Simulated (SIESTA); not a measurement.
## Energy of Te along an even scaling of the cell

System: Te (2 atoms in the cell).
Method: Kohn-Sham DFT of a periodic cell, PBE, PseudoDojo 0.4 standard, converted to PSML, no spin polarisation (SIESTA 5.4.2).

The 7 runs differ only in the geometry, by an even scaling of the cell at fixed fractional positions. The structure derives from a Materials Project entry.

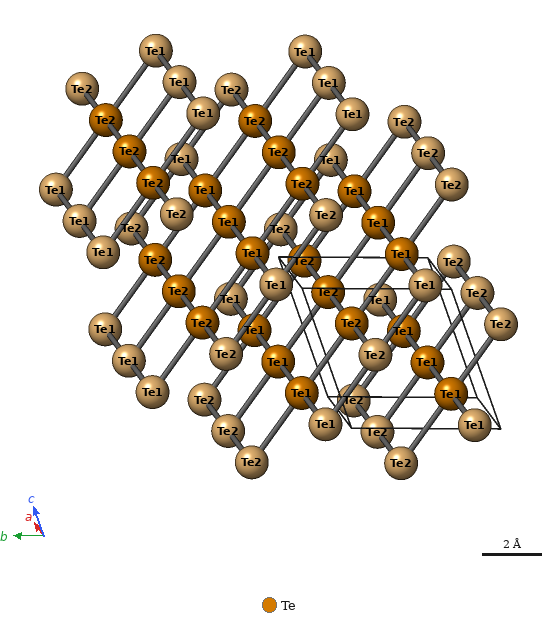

Figure 1. The structure of run 4 (ball-and-stick view of the reduced cell, repeated 2 × 2 × 2, seen at an oblique angle; neighbours outside the cell are drawn fainter; atoms are numbered from 1 in the order of the input).

### Input file of run 4
```
SystemName                      Te
SystemLabel                     Te
NumberOfSpecies                 1
NumberOfAtoms                   2
%block ChemicalSpeciesLabel
  1  52 Te
%endblock ChemicalSpeciesLabel
%include structure.fdf

%block kgrid.MonkhorstPack
   10   0   0  0.0
    0  10   0  0.0
    0   0  10  0.0
%endblock kgrid.MonkhorstPack
XC.Functional                   GGA
XC.Authors                      PBE
PAO.BasisSize                   DZP
PAO.EnergyShift                 0.002 Ry
Mesh.Cutoff                     500 Ry
OccupationFunction              FD
ElectronicTemperature           0.05 eV
MaxSCFIterations                120
SCF.MustConverge                false
SCF.Mixer.Method                Pulay
SCF.Mixer.Weight                0.25
SCF.Mixer.History               8
SCF.DM.Tolerance                5.0e-05
SCF.H.Tolerance                 1.0e-03 eV
WriteForces                     true
Charge.Mulliken                 end
```

### File structure.fdf of run 4
```
LatticeConstant                 1.0 Ang
%block LatticeVectors
    -2.9577914636     3.8759656627     1.5351528885
     2.9577914636    -3.8759656627     1.5351528885
     2.9577914636     3.8759656627    -1.5351528885
%endblock LatticeVectors
AtomicCoordinatesFormat         Fractional
%block AtomicCoordinatesAndAtomicSpecies
     0.0009290200     0.7509290200     0.2500000000  1  Te
     0.9990709800     0.2490709800     0.7500000000  1  Te
%endblock AtomicCoordinatesAndAtomicSpecies
```

Command:
```bash
siesta Te.fdf > Te.out 2>&1
```

Lattice vectors (Å) and fractional positions of run 4:
```
  -2.957791    3.875966    1.535153
   2.957791   -3.875966    1.535153
   2.957791    3.875966   -1.535153
Te  0.000929  0.750929  0.250000
Te  0.999071  0.249071  0.750000
```

Run 5 differs from it as follows:
```diff
-    -2.9577914636     3.8759656627     1.5351528885
-     2.9577914636    -3.8759656627     1.5351528885
-     2.9577914636     3.8759656627    -1.5351528885
+    -2.9773800574     3.9016350575     1.5453197602
+     2.9773800574    -3.9016350575     1.5453197602
+     2.9773800574     3.9016350575    -1.5453197602
```

### Results, with one run withheld

```tsv
run	volume per atom (Å³)	free energy per atom, from the lowest run given (meV)	pressure (GPa)
1	33.087	70.19	6.08
2	33.791	46.00	4.80
3	34.495	27.48	3.61
4	35.199	14.24	2.47
5	35.903	?	?
6	36.607	1.55	0.74
7	37.311	0.00	−0.03
```

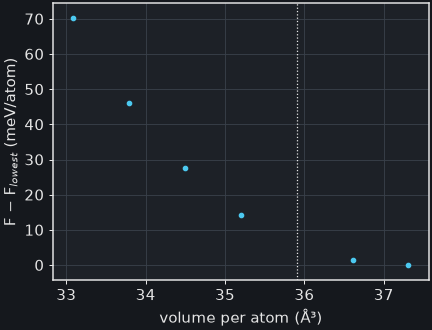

Figure 2. Free energy per atom of the runs given; the dotted line marks run 5.

Estimate the energy of run 5 from the others.

A cubic polynomial in V^(−2/3) (the Birch–Murnaghan form), fitted to the 6 runs given, misses them by at most 0.21 meV per atom. With x = V^(−2/3) − 0.09341 Å⁻², it reads F = 17.176 + 9419.1 x + 1.3761e+06 x² + 2.1249e+07 x³ (meV per atom). At run 5 it gives 5.94 meV per atom, and the run itself gives 5.49. The slope of the fit gives a pressure −dF/dV of 1.47 GPa there, and the run prints 1.53 GPa. The two needn't agree exactly: the fit is approximate, and the printed stress is taken on a finite basis. The fit has its minimum at 37.246 Å³ per atom, where V d²F/dV² gives 35 GPa. Cell shape and fractional positions are held, so this is the stiffness under even scaling; the relaxed bulk modulus wasn't computed and can be far lower in a crystal of layers, chains or molecules like this one.

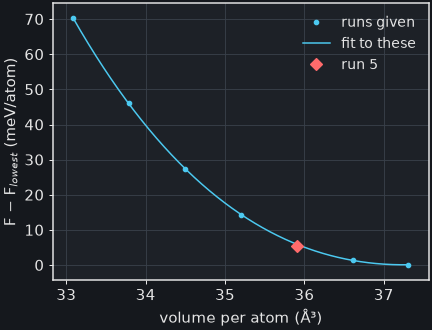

Figure 3. The fit and the withheld run.

### Some lines of the output (run 5)
```
[...]
outcell: Cell volume (Ang**3)        :     71.8058
stepf: Fermi-Dirac step function
siesta: Etot    =     -5705.404860
siesta: FreeEng =     -5705.414854
        iscf     Eharris(eV)        E_KS(eV)     FreeEng(eV)     dDmax    Ef(eV) dHmax(eV)
siesta: E_KS(eV) =            -5705.4802
siesta: E_KS - E_eggbox =     -5705.4802
siesta: Etot    =     -5705.480222
siesta: FreeEng =     -5705.492158
siesta:         Fermi =      -4.602375
siesta: Cell volume =         71.805758 Ang**3
    Orbital volume contribution        =           2.012836 eV
```

Notes: Points of doubt noted for this run: mulliken charges of long orbitals. With a small basis of atomic orbitals these values can differ much from converged plane-wave results.

Run times: 7 timed runs behind this (PBE single point; inputs of 2 atoms) took 33 to 51 s of wall time each (median 39 s), on one thread of Arm Neoverse V2. The hosts were shared with other jobs, which can slow a run.
